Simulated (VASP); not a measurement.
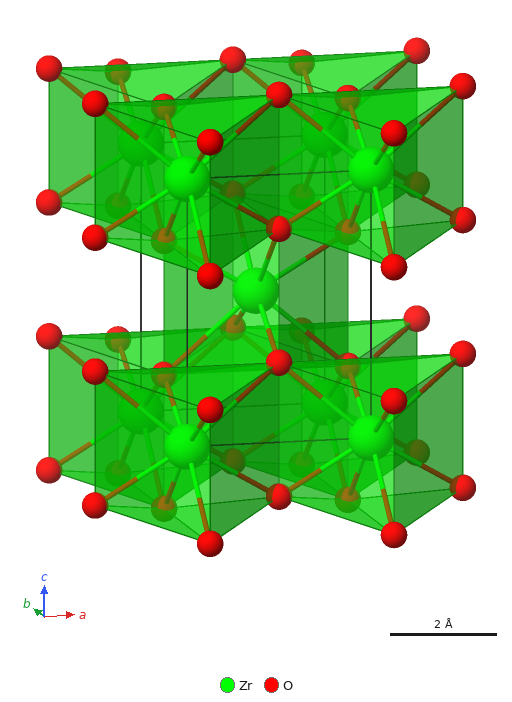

The structure (polyhedral view of the cell of the calculation, seen slightly off an axis; polyhedra are completed across the faces of the cell).

ZrO2: single-point calculation

ZrO2 (6 atoms in the cell), computed with Kohn-Sham DFT of a periodic cell, PBE, VASP PAW PBE potentials, recommended, no spin polarisation (VASP 6.6.1).

The structure derives from an entry of the Crystallography Open Database. It belongs to a series of runs on one base structure; here: grid = ENCUT=400 k=5x5x3 ISMEAR=0 SIGMA=0.05 PREC=Accurate EDIFF=1e-06 LREAL=False ADDGRID=False LASPH=True.

### OSZICAR
```
N       E                     dE             d eps       ncg     rms          rms(c)
DAV:   1     0.389191930245E+03    0.38919E+03   -0.24196E+04   672   0.144E+03
DAV:   2    -0.442237364481E+02   -0.43342E+03   -0.42194E+03   924   0.416E+02
DAV:   3    -0.682208860202E+02   -0.23997E+02   -0.23912E+02   968   0.942E+01
DAV:   4    -0.694355570558E+02   -0.12147E+01   -0.12140E+01   960   0.175E+01
DAV:   5    -0.694577736531E+02   -0.22217E-01   -0.22215E-01   848   0.241E+00    0.363E+01
DAV:   6    -0.572922573592E+02    0.12166E+02   -0.66866E+01   784   0.528E+01    0.156E+01
DAV:   7    -0.574005278642E+02   -0.10827E+00   -0.44398E+00   936   0.125E+01    0.822E+00
DAV:   8    -0.573759448102E+02    0.24583E-01   -0.35956E-01   756   0.454E+00    0.114E+00
DAV:   9    -0.573743160153E+02    0.16288E-02   -0.76592E-02   800   0.151E+00    0.477E-01
DAV:  10    -0.573752035797E+02   -0.88756E-03   -0.21204E-02   760   0.112E+00    0.275E-01
DAV:  11    -0.573750273270E+02    0.17625E-03   -0.41747E-03   728   0.459E-01    0.153E-01
DAV:  12    -0.573749763029E+02    0.51024E-04   -0.43682E-04   752   0.148E-01    0.290E-02
DAV:  13    -0.573749801333E+02   -0.38304E-05   -0.39176E-05   916   0.440E-02    0.128E-02
DAV:  14    -0.573749808408E+02   -0.70758E-06   -0.13685E-06   492   0.745E-03
   1 F= -.57374981E+02 E0= -.57374981E+02  d E =-.568855E-20
```

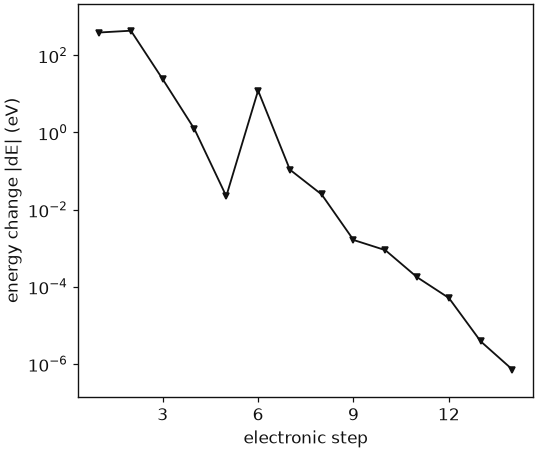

Convergence of the self-consistent field: energy change |dE| against the electronic step. It takes 14 electronic steps. The density is held fixed in the first few steps, and dE rises again when its update begins.

### Parts of OUTCAR
```
PREC = Accurate
   ENCUT = 400
   EDIFF = 1E-6
   ISMEAR = 0
   LREAL = False
   LASPH = True
   NELM = 100
   ISIF = 2
   GGA = PE

 Found     12 irreducible k-points:

 Following reciprocal coordinates:
            Coordinates               Weight
  0.000000  0.000000  0.000000      1.000000
  0.200000  0.000000  0.000000      4.000000
  0.400000  0.000000  0.000000      4.000000
  0.200000  0.200000  0.000000      4.000000
  0.400000  0.200000  0.000000      8.000000
  0.400000  0.400000  0.000000      4.000000
   k-points           NKPTS =     12   k-points in BZ     NKDIM =     12   number of bands    NBANDS=     28
   number of dos      NEDOS =    301   number of ions     NIONS =      6
   total plane-waves  NPLWV =  20736
   dimension x,y,z NGX =    24 NGY =   24 NGZ =   36
   dimension x,y,z NGXF=    48 NGYF=   48 NGZF=   72
   ions per type =               2   4
   NGX,Y,Z   is equivalent  to a cutoff of  11.10, 11.10, 11.56 a.u.
   NGXF,Y,Z  is equivalent  to a cutoff of  22.19, 22.19, 23.12 a.u.
 SYSTEM =  unknown system
   PREC   = accura    normal or accurate (medium, high low for compatibility)
   ISTART =      0    job   : 0-new  1-cont  2-samecut
   ICHARG =      2    charge: 1-file 2-atom 10-const
   ISPIN  =      1    spin polarized calculation?
   LNONCOLLINEAR =      F non collinear calculations
   LSORBIT =      F    spin-orbit coupling
   LASPH  =      T    aspherical Exc in radial PAW
   ENCUT  =  400.0 eV  29.40 Ry    5.42 a.u.   5.86  5.86  8.44*2*pi/ulx,y,z
   NELM   =    100;   NELMIN=  2; NELMDL= -5     # of ELM steps
   EDIFF  = 0.1E-05   stopping-criterion for ELM
   LREAL  =      F    real-space projection
   EDIFFG = 0.1E-04   stopping-criterion for IOM
   NSW    =      0    number of steps for IOM
   IBRION =     -1    ionic relax: 0-MD 1-quasi-New 2-CG
   NFREE  =      0    steps in history (QN), initial steepest desc. (CG)
   ISIF   =      2    stress and relaxation
   ISYM   =      2    0-nonsym 1-usesym 2-fastsym
   POTIM  = 0.5000    time-step for ionic-motion
   TEBEG  =    0.0;   TEEND  =   0.0 temperature during run
   PSTRESS=    0.0 pullay stress
   NELECT =      48.0000    total number of electrons
   NUPDOWN=      -1.0000    fix difference up-down
   EMIN   =  10.00;   EMAX   =-10.00  energy-range for DOS
   EFERMI =   0.00;   METHOD = LEGACY
   ISMEAR =     0;   SIGMA  =   0.05  broadening in eV -4-tet -1-fermi 0-gaus
   EFERMI_NEDOS =   21; number of points for ismear=-14 and -15
   IALGO  =     38    algorithm
   IMIX   =      4    mixing-type and parameters
     AMIX     =   0.40;   BMIX     =  1.00
     AMIX_MAG =   1.60;   BMIX_MAG =  1.00
  volume/ion in A,a.u.               =      11.16        75.30
  Fermi-wavevector in a.u.,A,eV,Ry     =   1.465237  2.768897 29.210631  2.146921
  Thomas-Fermi vector in A             =   2.581118
   LORBIT       =      0    0 simple, 1 ext, 2 COOP (PROOUT), +10 PAW based schemes
   GGA     = PE    functional components
   LHFCALC =     F    Hartree Fock is set to
   AEXX    =    0.0000 exact exchange contribution
   IVDW    =     0    specifies the selected vdW correction
   LEPSILON=     F    determine dielectric tensor
   LRPA    =     F    only Hartree local field effects (RPA)
 non-spin polarized calculation
 Gauss-broadening in eV      SIGMA  =   0.05
  energy-cutoff  :      400.00
  volume of cell :       66.95
 maximum number of plane-waves:      1229
 NGX is ok and might be reduce to    24
   NGX = 11   NGY = 11   NGZ = 17

 number of electron      47.9999969 magnetization

 Free energy of the ion-electron system (eV)
  ---------------------------------------------------
  ext. energy  EPLUGINS =         0.00000000
  ---------------------------------------------------
  free energy    TOTEN  =       -57.37498084 eV

  energy without entropy =      -57.37498084  energy(sigma->0) =      -57.37498084

 E-fermi :   6.7748     XC(G=0): -11.6896     alpha+bet :-15.5596

 val. band max:        6.4581311453   @ k =   0.2000   0.2000   0.0000
 cond. band min:      10.4706932285   @ k =   0.0000   0.0000   0.0000
 fundamental gap:      4.0125620832
 Fermi energy:         6.7748193814

 k-point     1 :       0.0000    0.0000    0.0000
  band No.  band energies     occupation
      1     -40.9707      2.00000
      2     -40.9152      2.00000
      3     -19.5427      2.00000
      4     -18.9915      2.00000
      5     -18.9915      2.00000
      6     -18.8694      2.00000
      7     -18.8362      2.00000
      8     -18.8362      2.00000
      9     -11.1420      2.00000
     10      -9.9100      2.00000
     11      -9.2238      2.00000
     12      -8.9221      2.00000
     13       1.4487      2.00000
     14       1.7753      2.00000
     15       1.9164      2.00000
     16       1.9164      2.00000
     17       3.9875      2.00000
     18       3.9875      2.00000
     19       5.1793      2.00000
     20       5.1793      2.00000
     21       5.9143      2.00000
     22       6.3374      2.00000
     23       6.3374      2.00000
     24       6.3398      2.00000
     25      10.4707      0.00000
     26      10.9955      0.00000
     27      11.5836      0.00000
     28      11.7313      0.00000

 k-point     2 :       0.2000    0.0000    0.0000
  band No.  band energies     occupation
      1     -40.9597      2.00000
      2     -40.9147      2.00000
      3     -19.4566      2.00000
      4     -19.1433      2.00000
      5     -19.0154      2.00000
      6     -18.9706      2.00000
      7     -18.8961      2.00000
      8     -18.8448      2.00000
      9     -10.7850      2.00000
     10      -9.7717      2.00000
     11      -9.2969      2.00000
     12      -9.0710      2.00000
     13       1.5196      2.00000
     14       1.9417      2.00000
     15       2.1774      2.00000
     16       2.8436      2.00000
     17       3.5912      2.00000
     18       3.9897      2.00000
     19       4.8126      2.00000
     20       5.0031      2.00000
     21       5.6763      2.00000
     22       5.7723      2.00000
     23       6.2612      2.00000
     24       6.4141      2.00000
     25      11.0538      0.00000
     26      11.1683      0.00000
     27      11.3863      0.00000
     28      11.7722      0.00000

 k-point     3 :       0.4000    0.0000    0.0000
  band No.  band energies     occupation
      1     -40.9363      2.00000
      2     -40.9191      2.00000
      3     -19.3535      2.00000
      4     -19.3334      2.00000
      5     -19.2112      2.00000
      6     -19.0182      2.00000
      7     -18.9217      2.00000
      8     -18.8735      2.00000
      9     -10.1197      2.00000
     10      -9.7449      2.00000
     11      -9.3729      2.00000
     12      -9.2739      2.00000
     13       2.1222      2.00000
     14       2.1726      2.00000
     15       2.9076      2.00000
     16       3.3247      2.00000
     17       3.9171      2.00000
     18       4.1412      2.00000
     19       4.2404      2.00000
     20       4.3851      2.00000
     21       4.6911      2.00000
     22       5.4781      2.00000
     23       6.2498      2.00000
     24       6.4192      2.00000
     25      10.9631      0.00000
     26      10.9866      0.00000
     27      11.7237      0.00000
     28      11.8539      0.00000

 k-point     4 :       0.2000    0.2000    0.0000
  band No.  band energies     occupation
      1     -40.9496      2.00000
      2     -40.9131      2.00000
      3     -19.3792      2.00000
      4     -19.2173      2.00000
      5     -19.1244      2.00000
      6     -19.0290      2.00000
      7     -18.9114      2.00000
      8     -18.9101      2.00000
      9     -10.4412      2.00000
     10      -9.5952      2.00000
     11      -9.3830      2.00000
     12      -9.2203      2.00000
     13       1.7889      2.00000
     14       2.1767      2.00000
     15       2.3801      2.00000
     16       2.8476      2.00000
     17       3.6340      2.00000
     18       3.8365      2.00000
     19       4.3033      2.00000
     20       4.7666      2.00000
     21       5.4967      2.00000
     22       6.1842      2.00000
     23       6.3098      2.00000
     24       6.4581      2.00000
     25      11.2109      0.00000
     26      11.4386      0.00000
     27      11.4840      0.00000
     28      11.7065      0.00000

 k-point     5 :       0.4000    0.2000    0.0000
  band No.  band energies     occupation
      1     -40.9289      2.00000
      2     -40.9150      2.00000
      3     -19.4031      2.00000
      4     -19.3741      2.00000
      5     -19.1914      2.00000
      6     -19.0396      2.00000
      7     -18.9725      2.00000
      8     -18.9541      2.00000
      9      -9.8162      2.00000
     10      -9.5501      2.00000
     11      -9.4821      2.00000
     12      -9.3577      2.00000
     13       2.2184      2.00000
     14       2.3772      2.00000
     15       2.6017      2.00000
     16       2.9285      2.00000
     17       3.0557      2.00000
     18       4.0156      2.00000
     19       4.6006      2.00000
     20       5.0212      2.00000
     21       5.3612      2.00000
     22       5.9225      2.00000
     23       6.1393      2.00000
     24       6.3542      2.00000
     25      11.2285      0.00000
     26      11.3362      0.00000
     27      11.6687      0.00000
     28      11.6819      0.00000

 k-point     6 :       0.4000    0.4000    0.0000
  band No.  band energies     occupation
      1     -40.9152      2.00000
      2     -40.9099      2.00000
      3     -19.5365      2.00000
      4     -19.5254      2.00000
      5     -19.1123      2.00000
      6     -19.0808      2.00000
      7     -19.0160      2.00000
      8     -18.9944      2.00000
      9      -9.6736      2.00000
     10      -9.6583      2.00000
     11      -9.2602      2.00000
     12      -9.1220      2.00000
     13       1.4137      2.00000
     14       1.5494      2.00000
     15       3.3330      2.00000
     16       3.4005      2.00000
     17       3.4695      2.00000
     18       3.9781      2.00000
     19       5.0189      2.00000
     20       5.5593      2.00000
     21       5.6872      2.00000
     22       5.8495      2.00000
     23       5.9986      2.00000
     24       6.1996      2.00000
     25      11.4626      0.00000
     26      11.5162      0.00000
     27      11.7129      0.00000
     28      11.7434      0.00000

 [... further k-points ...]

------------------------ aborting loop because EDIFF is reached ----------------------------------------

  FORCE on cell =-STRESS in cart. coord.  units (eV):
  Direction    XX          YY          ZZ          XY          YZ          ZX
  --------------------------------------------------------------------------------------
  -------------------------------------------------------------------------------------
  Total       -0.1955748     -0.1955748      0.1683649      0.0000000      0.0000000     -0.0000000
  in kB       -4.6803885     -4.6803885      4.0292154      0.0000000      0.0000000     -0.0000000
  external PRESSURE =      -1.7771872 kB  Pullay stress =       0.0000000 kB

 VOLUME and BASIS-vectors are now :
 -----------------------------------------------------------------------------
  energy-cutoff  :      400.00
  volume of cell :       66.95
      direct lattice vectors                 reciprocal lattice vectors
     3.596100000  0.000000000  0.000000000     0.278079030  0.000000000  0.000000000
     0.000000000  3.596100000  0.000000000     0.000000000  0.278079030  0.000000000
     0.000000000  0.000000000  5.177000000     0.000000000  0.000000000  0.193162063

 POSITION                                       TOTAL-FORCE (eV/Angst)
 -----------------------------------------------------------------------------------
      1.79805      1.79805      2.58850         0.000000      0.000000      0.000000
      0.00000      0.00000      0.00000         0.000000     -0.000000      0.000000
      1.79805      0.00000      4.12607        -0.000000      0.000000      0.036579
      1.79805      0.00000      1.53757        -0.000000      0.000000      0.036579
      0.00000      1.79805      3.63943        -0.000000      0.000000     -0.036579
      0.00000      1.79805      1.05093         0.000000      0.000000     -0.036579
 -----------------------------------------------------------------------------------
    total drift:                                0.000000      0.000000     -0.000000

  FREE ENERGIE OF THE ION-ELECTRON SYSTEM (eV)
  ---------------------------------------------------
  free  energy   TOTEN  =       -57.3749808408 eV

  energy  without entropy=      -57.3749808408  energy(sigma->0) =      -57.37498084
```

### CONTCAR
```
ZrO2
   1.00000000000000
     3.5960999999999999    0.0000000000000000    0.0000000000000000
     0.0000000000000000    3.5960999999999999    0.0000000000000000
     0.0000000000000000    0.0000000000000000    5.1769999999999996
  Zr              O
     2     4
Direct
     0.5000000000000000    0.5000000000000000    0.5000000000000000
     0.0000000000000000    0.0000000000000000    0.0000000000000000
     0.5000000000000000    0.0000000000000000    0.7969999999999970
     0.5000000000000000    0.0000000000000000    0.2969999999999970
     0.0000000000000000    0.5000000000000000    0.7030000000000030
     0.0000000000000000    0.5000000000000000    0.2030000000000030

  0.00000000E+00  0.00000000E+00  0.00000000E+00
  0.00000000E+00  0.00000000E+00  0.00000000E+00
  0.00000000E+00  0.00000000E+00  0.00000000E+00
  0.00000000E+00  0.00000000E+00  0.00000000E+00
  0.00000000E+00  0.00000000E+00  0.00000000E+00
  0.00000000E+00  0.00000000E+00  0.00000000E+00
```

This output came from the following input.

### INCAR
```
PREC = Accurate
ENCUT = 400
EDIFF = 1E-6
ISMEAR = 0
SIGMA = 0.05
LREAL = False
LASPH = True
NELM = 100
ALGO = Normal
ISIF = 2
LWAVE = False
LCHARG = False
GGA = PE
ADDGRID = False
```

### KPOINTS
```
Automatic mesh
0
Gamma
  5 5 3
```

### POSCAR
```
ZrO2
1.0
    3.5961000000      0.0000000000      0.0000000000
    0.0000000000      3.5961000000      0.0000000000
    0.0000000000      0.0000000000      5.1770000000
Zr O
2 4
Direct
    0.5000000000      0.5000000000      0.5000000000
    0.0000000000      0.0000000000      0.0000000000
    0.5000000000      0.0000000000      0.7970000000
    0.5000000000      0.0000000000      0.2970000000
    0.0000000000      0.5000000000      0.7030000000
    0.0000000000      0.5000000000      0.2030000000
```

Launched with:
```bash
cat potpaw_PBE.64/Zr_sv/POTCAR potpaw_PBE.64/O/POTCAR > POTCAR
mpirun -np 1 vasp_std > vasp.out
```

### Summary

- outcome: converged
- space group (tolerance 0.01 Å): P4₂/nmc (137)
- electrons treated: 48
- free energy: −57.3750 eV
- Fermi energy: 6.775 eV
- gap on the k-point mesh: 4.01 eV
- pressure: −0.18 GPa
- largest force (length of the vector): 0.037 eV/Å
- hardware: 1 thread of Intel Xeon (Granite Rapids), 176 GiB of memory available, shared host
- wall time: 7.1 s
- peak memory: 0.15 GiB

### Remarks

Settings noted for this run: grid = ENCUT=400 k=5x5x3 ISMEAR=0 SIGMA=0.05 PREC=Accurate EDIFF=1e-06 LREAL=False ADDGRID=False LASPH=True. The settings depart from the standard set-up of this series, which can bear on the numbers.
